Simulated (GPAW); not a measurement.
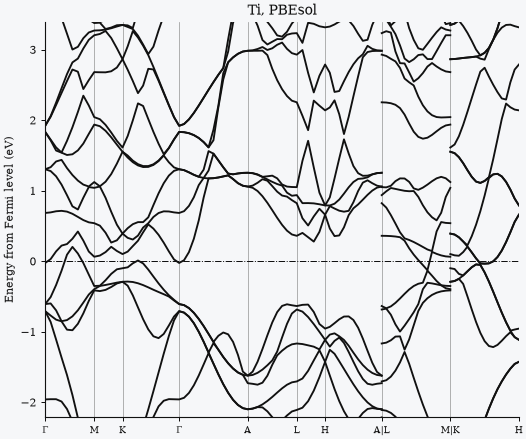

Band structure. Energies are counted from the Fermi level.

Q: What lattice type does the k path imply?

A: A hexagonal (primitive) lattice: the path Γ–M–K–Γ–A–L–H–A|L–M|K–H runs through the special points of its Brillouin zone.

System: Ti, space group P6/mmm (No. 191), 3 atoms in the cell.

```
Ti
1.0
     4.56737    0.00000    0.00000
    -2.28369    3.95546    0.00000
     0.00000    0.00000    2.82624
Ti
3
Direct
  0.66667 0.33333 0.50000
  0.33333 0.66667 0.50000
  0.00000 0.00000 0.00000
```

Level of theory: PBEsol, PAW data sets generated in the run's folder for this functional, no spin polarisation, no spin-orbit coupling, 6×6×8 k mesh, 600 eV cutoff, Fermi-Dirac smearing of 0.05 eV; code GPAW 26.7.0.

Q: Metal, semiconductor or insulator?

A: A metal: bands cross the Fermi level along this path.

Q: Which levels at H lie nearest to the Fermi level?

A: At H the nearest levels lie 0.96 eV below and 0.66 eV above the Fermi level.

The k mesh is thin for a metal, so its Fermi level is uncertain. The cell is at −4 GPa in this functional. This isn't the form of Ti at room conditions, which is hcp. Bands are joined in order of energy, so crossings between the computed points show as kinks or gaps.

Cost: the PBEsol band structure behind this (3 atoms in its input) took 2.1 min on one thread of Arm Neoverse V1. The host was shared with other jobs, which can slow a run.
